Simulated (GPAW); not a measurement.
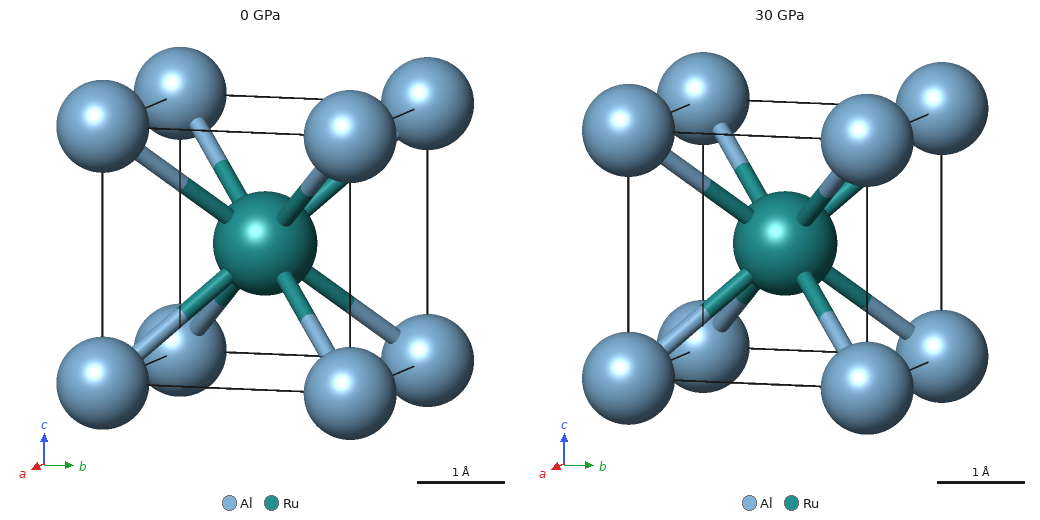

AlRu, caesium chloride (CsCl, B2) type, space group Pm-3m (No. 221), relaxed (cell and atoms) under a series of hydrostatic pressures; the conventional cell is drawn at the lowest and the highest, to one scale (sticks follow a distance rule). The start was a structure as deposited in the Crystallography Open Database.

Alike in all runs: GPAW 26.7.0; functional PBEsol; potentials PAW data sets generated in the run's folder for this functional; cutoff 600 eV; k mesh 9 × 9 × 9 on the run's cell of 2 atoms; occupations fermi-dirac, width 0.05 eV; no spin polarisation; no spin-orbit coupling.

| pressure (GPa) | volume (Å³/atom) | a (Å) |
| --- | --- | --- |
| 0.0 | 13.225 | 2.979 |
| 2.1 | 13.104 | 2.970 |
| 5.2 | 12.931 | 2.957 |
| 10.0 | ? | ? |
| 19.9 | 12.247 | 2.904 |
| 29.8 | 11.876 | 2.875 |

**What equation of state do the given rows imply, and what volume does it predict for the missing row?**

The fit gives V0 = 13.23 Å³/atom, B0 = 219 GPa and B0′ = 4.3, which puts the volume at 10.0 GPa at 12.69 Å³/atom. The run gave volume 12.687 Å³/atom; a 2.939 Å.

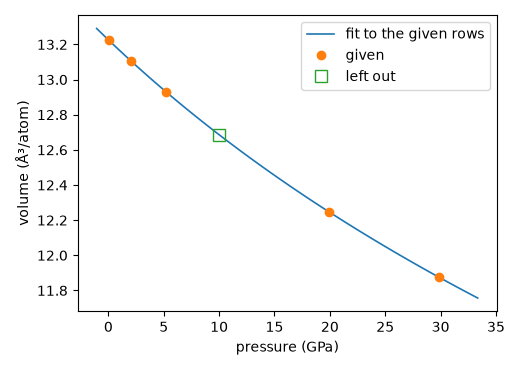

Volume against pressure, with the fit. The structure was kept in its own symmetry, so a change to another phase within this range wouldn't be seen.

Caveat: later steps reuse the first step's grids.

Cost: 6 timed runs behind this (PBEsol cell relaxation; inputs of 2 atoms) took 33 to 45 s of wall time each (median 38 s), on one thread of Arm Neoverse V2. The hosts were shared, so the times are rough.
